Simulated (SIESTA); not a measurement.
System: Ag₂O (space group Pn-3m).

Computed with SIESTA 5.4.2: DFT in numerical atomic orbitals with pseudopotentials, no spin polarisation; energies at scaled volumes of the given cell, shape and fractions fixed, counted from the fit's minimum, third-order Birch-Murnaghan fit. All runs: no spin polarisation.

```
       setting                                                                     value
   occupations                                                               Fermi–Dirac
smearing width                                                                   0.05 eV
    potentials  PseudoDojo 0.4 standard, converted to PSML, two zetas on semicore shells
```

Settings that differ: PBEsol: k mesh 6×6×6; LDA: k mesh 4×4×4.

What does the calculation give for the energy against volume, with one curve for each functional? The cases: PBEsol; LDA.

The fitted equilibrium volumes, smallest first, are LDA 16.919, PBEsol 17.652 Å³/atom. The fitted bulk moduli, smallest first, are PBEsol 87.3, LDA 102.3 GPa.

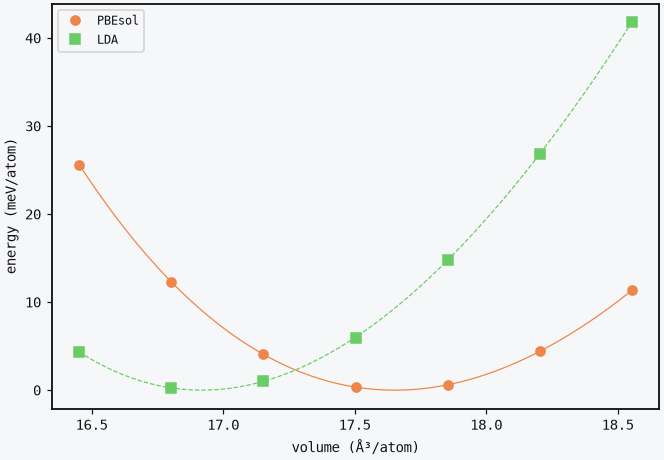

Note: mulliken charges of long orbitals; short basis over semicore shells.

Cost: 16 timed runs behind this (inputs of 6 atoms) needed 57 s to 20 min of wall time each (median 2.4 min), on one thread of Intel Xeon 6975P-C (Granite Rapids) or Intel Xeon at 2.5 GHz (Skylake/Cascade Lake). The hosts were shared with other jobs, which can slow a run.
